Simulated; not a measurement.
## Two runs on TaN

System: TaN (P-6m2, 2 atoms in the cell).
Method of run 1: DFT, LDA, PAW with the program's default frozen-core files, scalar-relativistic, no spin polarisation.

The structure derives from an entry of the Crystallography Open Database. Text and figures count atoms from 1; the logs count them from 0 in places.

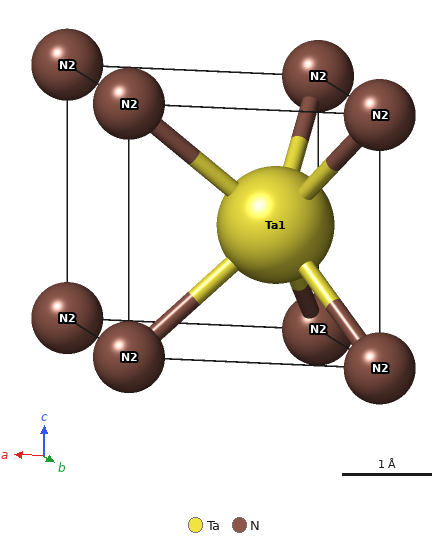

Fig. 1: The structure as given in the input (ball-and-stick view of the cell of the calculation, seen at an oblique angle; atoms are numbered from 1 in the order of the input).

**Input file, run 1**
```yaml
crystal:
  lattice:
    - [2.9379988584, 0.0, 0.0]
    - [-1.4689994292, 2.5443816477, 0.0]
    - [0.0, 0.0, 2.883]
  atoms:
    - { symbol: Ta, position: [0.3333333333, 0.6666666667, 0.5] }
    - { symbol: "N", position: [0.0, 0.0, 0.0] }
kpoints:
  mp_grid: { grid: [12, 12, 10] }
  band_path:
    path:
      - [0.0, 0.0, 0.0]
      - [0.5, 0.0, 0.0]
      - [0.3333333333, 0.3333333333, 0.0]
      - [0.0, 0.0, 0.0]
      - [0.0, 0.0, 0.5]
      - [0.5, 0.0, 0.5]
      - [0.3333333333, 0.3333333333, 0.5]
      - [0.0, 0.0, 0.5]
      - [0.5, 0.0, 0.5]
    npoints: 5
scf:
  occupations: { method: fermi_dirac, width: 0.02 }
hamiltonian:
  xc: lda
  pseudopotentials: { kind: paw }
output:
  forces: true
  stress: true
  eigenvalues: true
  efg: { contact_densities: true }
```

Hardware: 1 thread of an Arm (aarch64) CPU, shared host.

**Output, shortened to warnings, some set-up lines, iterations and results (run 1)**
```
Basis set: ecut = 420 eV, 405 PW (Γ)
Symmetry: 12 space group operations
k-points: 114 of 1440 (time reversal used)
Initial density: superposition of atomic densities (neutral atoms: chi_scale 0, normalization atom), corrected by the library's trained network
[...]
SCF iter   1: F=—  HF=-10059.261611 eV  |F-HF|=—  |Δ(HF+E_count)|=         —  Δρ=1.53e-2  dr2=5.30e-2  ethr=1.77e-3  ⟨swp⟩=6.1  Hψ=7750  notcnv=0
SCF iter   2: F=—  HF=-10059.251676 eV  |F-HF|=—  |Δ(HF+E_count)|=   9.93e-3  Δρ=5.82e-3  dr2=7.26e-3  ethr=2.94e-4  ⟨swp⟩=2.0  Hψ=2686  notcnv=0
SCF iter   3: F=—  HF=-10059.250083 eV  |F-HF|=—  |Δ(HF+E_count)|=   1.59e-3  Δρ=7.36e-4  dr2=6.37e-5  ethr=4.03e-5  ⟨swp⟩=2.4  Hψ=2350  notcnv=0
SCF iter   4: F=—  HF=-10059.250071 eV  |F-HF|=—  |Δ(HF+E_count)|=   1.18e-5  Δρ=1.15e-4  dr2=1.31e-6  ethr=3.54e-7  ⟨swp⟩=2.6  Hψ=2315  notcnv=0
SCF iter   5: F=-10059.250071 eV  HF=-10059.250071 eV  |F-HF|=3.95e-9  |Δ(HF+E_count)|=   9.97e-8  Δρ=1.55e-5  dr2=1.69e-8  ethr=7.28e-9  ⟨swp⟩=2.8  Hψ=2147  notcnv=0
SCF iter   6: F=-10059.250071 eV  HF=-10059.250071 eV  |F-HF|=9.28e-11  |Δ(HF+E_count)|=   5.53e-9  Δρ=1.42e-6  dr2=2.41e-10  ethr=9.37e-11  ⟨swp⟩=2.1  Hψ=4785  notcnv=0
SCF 1 converged in 6 iterations: F = -10059.250071 eV  dr2 = 2.41e-10
NSCF: frozen V_eff on 41 k-points
SCF converged after 6 iterations
Free energy (F): -10059.250071 eV
Harris-Foulkes:  -10059.250071 eV  (|F-HF|=9.28e-11)
Internal energy: -10059.249970 eV  (E = F + TS)
E sigma→0 (E₀):  -10059.250020 eV
Entropy (-TS):   -0.000101 eV (-0.051 meV/atom)
Fermi energy:    19.954201 eV
--- Per-component energies (eV) ---
  E_band       = -57.751073
  E_kinetic    = 499.051278
  E_local      = -609.745643  (includes V_loc(G=0)·N_el)
  E_nonlocal   = 66.732393
  E_hartree    = 203.382855
  E_xc         = -277.700330
  E_vxc        = -281.847965  (∫ρ·V_xc dr)
  E_paw        = -8267.286086  (= ΣΔE_a)
  E_vpaw       = -138.706901  (= ΣTr[D̂ρ^β])
  E_aug_tail   = 0.000191  (compensation charges beyond the density's cutoff)
  E_ewald      = -1674.023574
  E_core_change = 0.338947  (= ΣΔE_core)
  E_smearing   = -0.000101  (= −TS)
  E_closure    = 0.000000  (closes the sum)
  Σ components = -10059.250071   (vs F -10059.250071, Δ=0.00e0)
--- Forces (eV/Å), atoms counted from 1 ---
  atom   1  Ta     0.00000000     0.00000000     0.00000000
  atom   2  N     -0.00000000     0.00000000     0.00000000
  max |Σ_I F_I| component: 2.22e-16 eV/Å
--- Stress (GPa, compression-positive) ---
      -11.049290       0.000000       0.000000
        0.000000     -11.049290       0.000000
        0.000000       0.000000     -12.619383
  P = ⅓ Tr σ = -11.5727 GPa (-115.727 kbar)
--- PAW observables at the nuclei: V_zz in 10²¹ V/m², potentials from the cell's mean, atoms counted from 1 ---
  atom   1  Ta V_zz =    +5.085620   η = 0.0000   by run symmetry: allowed
            electrostatic potential = -14501.243698 V   contact ρ = 8123651.611829 e/Å³
  atom   2  N  V_zz =    +0.058952   η = 0.0000   by run symmetry: allowed
            electrostatic potential = -529.173250 V   contact ρ = 1390.372019 e/Å³
```

Run 2 used a changed input.

**The two runs side by side**

| quantity | run 1 | run 2 |
| --- | --- | --- |
| outcome | converged | converged |
| free energy per atom (eV) | −5029.6250 | −5093.8199 |
| pressure (GPa) | −11.57 | −4.87 |
| largest force (eV/Å) | 0.000 | 0.000 |
| SCF iterations | 6 | 6 |
| irreducible k-points | 114 | 114 |
| plane waves at Γ | 405 | 405 |
| wall time (shared host) | 4.8 s | 4.9 s |

What was changed in the input?

The change (lines with − go, lines with + come):
```diff
-  xc: lda
+  xc: pbesol
```

The total energies belong to different methods, so their difference says nothing on which is more stable or more accurate. The pressure goes from −11.57 to −4.87 GPa. The functional changes from LDA to PBEsol. Along LDA, PBEsol, PBE and RPBE the binding weakens and the preferred volume grows, so the same cell is under more pressure with the later ones. The number of SCF iterations is the same.

**Output, shortened to warnings, some set-up lines, iterations and results (run 2)**
```
Basis set: ecut = 420 eV, 405 PW (Γ), exchange–correlation on 40×40×40 points (8 copies of the dense FFT grid, shifted against one another)
Symmetry: 12 space group operations
k-points: 114 of 1440 (time reversal used)
Initial density: superposition of atomic densities (neutral atoms: chi_scale 0, normalization atom), corrected by the library's trained network
[...]
SCF iter   1: F=—  HF=-10187.652315 eV  |F-HF|=—  |Δ(HF+E_count)|=         —  Δρ=1.72e-2  dr2=6.06e-2  ethr=1.77e-3  ⟨swp⟩=6.1  Hψ=7719  notcnv=0
SCF iter   2: F=—  HF=-10187.641014 eV  |F-HF|=—  |Δ(HF+E_count)|=   1.13e-2  Δρ=5.72e-3  dr2=6.76e-3  ethr=3.37e-4  ⟨swp⟩=2.0  Hψ=2779  notcnv=0
SCF iter   3: F=—  HF=-10187.639854 eV  |F-HF|=—  |Δ(HF+E_count)|=   1.16e-3  Δρ=8.51e-4  dr2=7.13e-5  ethr=3.75e-5  ⟨swp⟩=2.1  Hψ=2339  notcnv=0
SCF iter   4: F=—  HF=-10187.639874 eV  |F-HF|=—  |Δ(HF+E_count)|=   1.95e-5  Δρ=1.33e-4  dr2=1.40e-6  ethr=3.96e-7  ⟨swp⟩=2.3  Hψ=1936  notcnv=0
SCF iter   5: F=-10187.639874 eV  HF=-10187.639874 eV  |F-HF|=1.09e-8  |Δ(HF+E_count)|=   6.90e-7  Δρ=1.56e-5  dr2=1.42e-8  ethr=7.78e-9  ⟨swp⟩=2.7  Hψ=2315  notcnv=0
SCF iter   6: F=-10187.639874 eV  HF=-10187.639874 eV  |F-HF|=1.82e-10  |Δ(HF+E_count)|=   1.30e-8  Δρ=1.55e-6  dr2=3.82e-10  ethr=7.89e-11  ⟨swp⟩=1.9  Hψ=4762  notcnv=0
SCF 1 converged in 6 iterations: F = -10187.639874 eV  dr2 = 3.82e-10
NSCF: frozen V_eff on 41 k-points
SCF converged after 6 iterations
Free energy (F): -10187.639874 eV
Harris-Foulkes:  -10187.639874 eV  (|F-HF|=1.82e-10)
Internal energy: -10187.639775 eV  (E = F + TS)
E sigma→0 (E₀):  -10187.639825 eV
Entropy (-TS):   -0.000099 eV (-0.050 meV/atom)
Fermi energy:    20.179370 eV
--- Per-component energies (eV) ---
  E_band       = -54.447535
  E_kinetic    = 498.861428
  E_local      = -604.749995  (includes V_loc(G=0)·N_el)
  E_nonlocal   = 62.483599
  E_hartree    = 202.774074
  E_xc         = -277.908293
  E_vxc        = -281.673569  (∫ρ·V_xc dr)
  E_paw        = -8395.318950  (= ΣΔE_a)
  E_vpaw       = -134.917235  (= ΣTr[D̂ρ^β])
  E_aug_tail   = 0.000191  (compensation charges beyond the density's cutoff)
  E_ewald      = -1674.023574
  E_core_change = 0.241745  (= ΣΔE_core)
  E_smearing   = -0.000099  (= −TS)
  E_closure    = 0.000000  (closes the sum)
  Σ components = -10187.639874   (vs F -10187.639874, Δ=0.00e0)
--- Forces (eV/Å), atoms counted from 1 ---
  atom   1  Ta    -0.00000000     0.00000000     0.00000000
  atom   2  N      0.00000000     0.00000000     0.00000000
  max |Σ_I F_I| component: 2.59e-16 eV/Å
--- Stress (GPa, compression-positive) ---
       -4.774982       0.000000       0.000000
        0.000000      -4.774982       0.000000
        0.000000       0.000000      -5.072813
  P = ⅓ Tr σ = -4.8743 GPa (-48.743 kbar)
--- PAW observables at the nuclei: V_zz in 10²¹ V/m², potentials from the cell's mean, atoms counted from 1 ---
  atom   1  Ta V_zz =    +5.185221   η = 0.0000   by run symmetry: allowed
            electrostatic potential = -14501.142196 V   contact ρ = 8144140.473164 e/Å³
  atom   2  N  V_zz =    +0.082259   η = 0.0000   by run symmetry: allowed
            electrostatic potential = -528.938852 V   contact ρ = 1403.971356 e/Å³
```

For both runs: Warnings: the field gradients leave out spin–orbit coupling. Spin–orbit coupling is left out, which matters for Ta. For run 1: The cell is under a tension of 11.6 GPa at this level, so it is not at its volume of zero pressure.
